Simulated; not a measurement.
## Run report: Mn3O4, band-structure calculation (part 1 of 2)

- system: Mn3O4 (Fdd2, 14 atoms in the cell)
- method: DFT PBE, scalar-relativistic, plane waves, PAW, spin-polarised

The structure derives from an entry of the Crystallography Open Database. Figures and captions count atoms from 1; the log counts them from 0 in places.

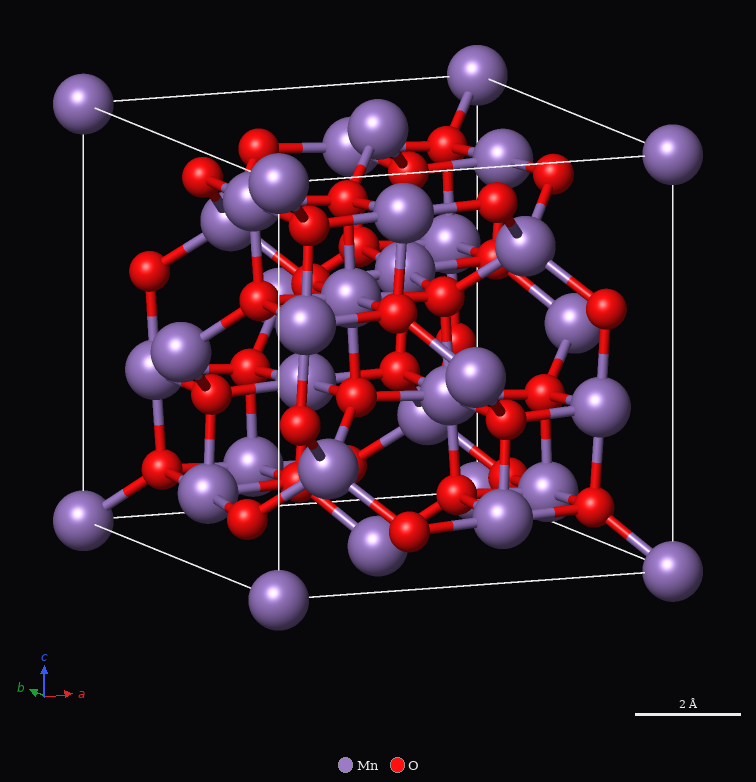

The input geometry (ball-and-stick view of the cell 4 times as large as that of the calculation, set on its symmetry axes, seen slightly off an axis).

Results in brief

```tsv
quantity	value
outcome	converged
space group (tolerance 0.01 Å)	Fdd2 (43)
electrons treated	138
free energy	−27935.4175 eV
Fermi energy	11.012 eV
gap on the k-point mesh	0.88 eV
gap on the band path	0.90 eV
net moment of the cell	0.00 μB
integrated absolute moment	24.17 μB
pressure	−0.01 GPa
largest force (length of the vector)	0.005 eV/Å
hardware	4 threads of AMD EPYC (Zen 5), 176 GiB of memory available, shared host
wall time	2.3 min (CPU time 9 min)
peak memory	4.4 GiB
```

Notes

Warnings of the run: no lower state was ruled out. Semilocal DFT without U tends to delocalise the d electrons of such compounds and to underestimate the gap.

Input file
```yaml
crystal:
  lattice:
    - [-2.8933311553, 2.8933311553, 4.7853426936]
    - [2.8933308186, -2.8933308186, 4.7853422873]
    - [2.8602405357, 2.860240199, -4.7853424905]
  atoms:
    - { symbol: Mn, position: [0.0017764466, 0.0017764466, 0.0035528933], spin: 4.12 }
    - { symbol: Mn, position: [0.7517764418, 0.2517764418, 0.5035528837], spin: -4.12 }
    - { symbol: Mn, position: [0.8703069884, 0.6298823293, 0.2467094727], spin: 3.38 }
    - { symbol: Mn, position: [0.3764024843, 0.6168271434, 0.2467094727], spin: 3.38 }
    - { symbol: Mn, position: [0.3668271415, 0.6264024926, 0.7467094705], spin: -3.38 }
    - { symbol: Mn, position: [0.379882329, 0.1203069779, 0.7467094705], spin: -3.38 }
    - { symbol: O, position: [0.6069401953, 0.3781594305, 0.2259220628] }
    - { symbol: O, position: [0.1257698286, 0.4088219024, 0.275592025] }
    - { symbol: O, position: [0.1588218815, 0.3757698258, 0.7755920214] }
    - { symbol: O, position: [0.1281594026, 0.856940195, 0.7259220591] }
    - { symbol: O, position: [0.1498221963, 0.8667701225, 0.275592025] }
    - { symbol: O, position: [0.61677014, 0.3998221956, 0.7755920214] }
    - { symbol: O, position: [0.5977626565, 0.8689818641, 0.7259220591] }
    - { symbol: O, position: [0.6189818675, 0.8477626322, 0.2259220628] }
basis:
  ecutwfc: 420
  ecutrho_ratio: 4
kpoints:
  mp_grid: { grid: [6, 6, 6] }
  band_path:
    path:
      - [[0.0, 0.0, 0.0], [-0.5, -0.5, 0.5], [-0.82303324, -0.17696684, 0.50000004]]
      - [[-0.17696682, 0.17696678, 0.50000002], [0.0, 0.0, 0.5], [-0.24204249, -0.24204249, 0.74204249]]
      - [[-0.75795757, 0.24204243, 0.25795757], [-0.50000006, 0.49999994, 6.0e-08], [-0.50000006, 0.49999994, 0.18431357]]
      - [[-0.5, -0.5, 0.81568648], [-0.5, -0.5, 0.5]]
    npoints: 10
hamiltonian:
  xc: pbe
scf:
  occupations: { method: gaussian, width: 0.05 }
  lower_state_search: "off"
  n_extra_bands: 57
output:
  forces: true
  stress: true
  eigenvalues: true
  populations: true
  dos: { projected: true, de: 0.02, nscf_kmesh: { grid: [9, 9, 9] } }
  bader: false
magnetization:
  spin_polarized: true
checkpoint:
  read: start.run
  write: ck
  compress: false
  write_wavefunctions: false
  write_every: 100000
```

Run as:
```bash
dft run input.yaml --threads 4 --pin off --max-ram 10240MiB --backend cpu --events-out ev --progress --plain --runs-dir out
```

What the program printed
```
Warning: checkpoint.read: spin seed differs: saved 4cccefa6fe2a…, current 8e7d8de288a2…; the loaded state replaces the seed-built initial guess (but the starting_ns of a DFT+U solve that opens without the state's occupation matrices), so the run may converge into the producing seed's basin, or, where the symmetry group that follows from this deck's starting moments and starting_ns does not hold the saved magnetisation, lose that magnetisation at its first build. Where atoms have moved since the state was saved, this difference can also decide whether moments are moved with them. A self-consistent run of this deck without the state starts from its starting moments and, under a DFT+U term, its starting_ns
scf.n_extra_bands = 57 over 69 filled bands (N_el = 138.0): the run solves 126 bands
Engine: dft, x86_64-unknown-linux-gnu
Pseudopotentials: kind: paw
Pseudopotential: Mn, paw, valence charge 15, recommended cutoff 420 eV (normal), Mn.paw
Pseudopotential: O, paw, valence charge 6, recommended cutoff 420 eV (normal), O.paw
Functional definition: PBE
  parameter kappa = 0.804
  parameter beta = 0.06672455060314922
  exchange = pbe_x(kappa = kappa, mu = beta*pi^2/3)
  correlation = pbe_c(beta = beta)
Crystal: 14 atoms, lattice volume = 158.407 Å³
Basis set: ecut = 420 eV, 3119 PW (Γ), exchange–correlation on 90×90×90 points (8 copies of the dense FFT grid, shifted against one another)
Bands: 126, of which v1, the nominal top of the filled ones, is band 69 counted from 1 (68 counted from 0)
Symmetry: 2 space group operations
Space group: C2 (ITA 5), of the structure as read, at distance tolerance 5.4e-5 Å
Magnetic group: BNS 43.227 (UNI 325), of the structure as read, at distance tolerance 5.4e-5 Å
k-points: 68 of 216 (time reversal used)
Non-local potential: Mn, projectors of the file, l = 0: 3, l = 1: 2, l = 2: 3, l = 3: 1
Non-local potential: O, projectors of the file, l = 0: 2, l = 1: 2, l = 2: 1
PAW form: soft (Blöchl's): semilocal exchange-correlation on the pseudo side does not see the compensation charge
PAW one-centre angular grid: Mn, 590 points (default); XC on 64 Gauss nodes
PAW one-centre angular grid: O, 110 points (default); XC on 64 Gauss nodes
Initial density: read from a saved state, or passed on in memory by an earlier SCF of this step, an earlier step, the calling program or the single point that the run made first
Stability of the state it starts from, as read at its close in the collinear treatment: not read negative (Ritz values of 1 − χ₀K, real part plus size of imaginary part, from 0.99 to 1.1, by its mixing steps under the symmetry group of the SCF that read it); its run was given moments
Starting moments: Σ|m| = 21.76 μB on 6 of 14 sites; this step starts from the density that it was given
Initial wavefunctions: pseudopotential atomic-orbital guess
Functional: x = pbe(κ = 0.804, μ = 0.2195149727645171), c = pbe(β = 0.06672455060314922)
iter 1 solved again at ethr=4.21e-8 eV; its pass at ethr=3.10e-3 eV (dr2=5.81e-5 eV) is discarded
SCF iter   1: F=—  HF=-27935.417466 eV  |F-HF|=—  |Δ(HF+E_count)|=         —  Δρ=9.64e-8 (↑9.13e-8 ↓9.64e-8)  dr2=2.72e-11  dr2_m=9.60e-13  M=0.000 μB ∫|m|=24.136 μB  β_m=0.30  ethr=4.21e-8  ⟨swp⟩=7.1  Hψ=121846  notcnv=0  defer=13
eigensolver tolerance schedule: the retry pair's looser diagonalisation over-reported the residual by 2135137.74 of it (diagonalisation noise at an unbounded share of the residual, at the tolerance the schedule requests for it); recorded, not acted on — ethr = c·dr2/N_el stays at c = 1.0e-1
preconditioner: auto → Resta (q_TF=auto, 2.666 Å⁻¹)  ε∞=3.7  [insulator: Δε(μ)=0.881 eV  Ē_g=17.073 eV  σ=0.050 eV  W_gap=1.00  n_scr=60 (ndim 8)  ℏωp=28.0 eV  f_vac=0.037  D(μ)=0.00/eV (n_scr^D=0)  ε∞_Penn≈3.7]
spin=Collinear: Resta preconditioning applied to the charge; magnetization (m = ρ↑ − ρ↓) channel mixes plain (no charge-response kernel on spin).
SCF iter   2: F=-27935.417466 eV  HF=-27935.417466 eV  |F-HF|=3.64e-12  |Δ(HF+E_count)|=   7.98e-8  Δρ=3.97e-8 (↑3.91e-8 ↓3.97e-8)  dr2=6.96e-12  dr2_m=3.28e-13  M=0.000 μB ∫|m|=24.136 μB  ethr=1.00e-12  ⟨swp⟩=8.7  Hψ=65016  notcnv=0
SCF 1 converged in 2 iterations: F = -27935.417466 eV  dr2 = 6.96e-12
  greatest PAW one-centre occupation: 1.003 electrons in one spin orbital (limit 2), on the Mn atom at site 0 (counted from 0), in its partial waves of l = 1
NSCF: frozen V_eff on 74 k-points
NSCF: frozen V_eff on 205 k-points
SCF converged after 2 iterations
Magnetization: 0.0000 μB (69.0000 up, 69.0000 down)
Absolute magnetization: 24.1668 μB (∫|ρ↑−ρ↓|, with the PAW one-centre terms)
Spin contamination: 12.2064 ħ² per cell (⟨S²⟩ above its minimum at these occupations)
Per-site moments (μB) at R_I (Å): [(3.7431541115793916, 0.8281888558437379), (-3.7431540655558853, 0.8281888429444264), (3.072775772373357, 0.7874706058837138), (3.0727757723733586, 0.7874706058837142), (-3.0727757515568266, 0.7874705973712536), (-3.0727757515568257, 0.7874705973712537), (0.028176544964701945, 0.7931070812367419), (0.04947286128243216, 0.7874705973712536), (-0.049472855400490186, 0.7874706058837142), (-0.02817656414158905, 0.7931071037352954), (0.04947286128243227, 0.7874705973712537), (-0.0494728554004901, 0.7874706058837138), (-0.028176564141589647, 0.7931071037352951), (0.02817654496470161, 0.7931070812367418)]
Free energy (F): -27935.417466 eV
Harris-Foulkes:  -27935.417466 eV  (|F-HF|=3.64e-12)
Internal energy: -27935.417466 eV  (E = F + TS)
E sigma→0 (E₀):  -27935.417466 eV
Fermi energy:    11.011748 eV
--- Per-component energies (eV) ---
  E_band       = -1785.289308
  E_kinetic    = 3191.875793
  E_local      = -15962.473064  (includes V_loc(G=0)·N_el)
  E_nonlocal   = 1870.213714
  E_hartree    = 6408.933916
  E_xc         = -1259.022630
  E_vxc        = -1608.322414  (∫ρ·V_xc dr)
  E_paw        = -9079.770393  (= ΣΔE_a)
  E_vpaw       = -2094.470708  (= ΣTr[D̂ρ^β])
  E_aug_tail   = 0.019585  (compensation charges beyond the density's cutoff)
  E_ewald      = -13105.194387
  E_smearing   = -0.000000  (= −TS)
  E_closure    = -0.000000  (closes the sum)
  Σ components = -27935.417466   (vs F -27935.417466, Δ=0.00e0)
--- Forces (eV/Å), atoms counted from 1 ---
  atom   1  Mn     0.00277979     0.00277979    -0.00000000
  atom   2  Mn     0.00278050     0.00278050    -0.00000000
  atom   3  Mn    -0.00085757     0.00469460     0.00192850
  atom   4  Mn     0.00469460    -0.00085757    -0.00192850
  atom   5  Mn    -0.00085779     0.00469578    -0.00192906
  atom   6  Mn     0.00469578    -0.00085779     0.00192906
  atom   7  O     -0.00342070     0.00065653     0.00085862
  atom   8  O     -0.00056431    -0.00328960     0.00126713
  atom   9  O     -0.00329054    -0.00056359     0.00126756
  atom  10  O      0.00065602    -0.00341919     0.00085927
  atom  11  O     -0.00328960    -0.00056431    -0.00126713
  atom  12  O     -0.00056359    -0.00329054    -0.00126756
  atom  13  O     -0.00341919     0.00065602    -0.00085927
  atom  14  O      0.00065653    -0.00342070    -0.00085862
  max |Σ_I F_I| component: 7.99e-8 eV/Å
--- Stress (GPa, compression-positive) ---
       -0.010780      -0.018124       0.000004
       -0.018124      -0.010780      -0.000004
        0.000004      -0.000004      -0.022378
  P = ⅓ Tr σ = -0.0146 GPa (-0.146 kbar)
--- Band table (eV; the first three rows and the last of 136) ---
```
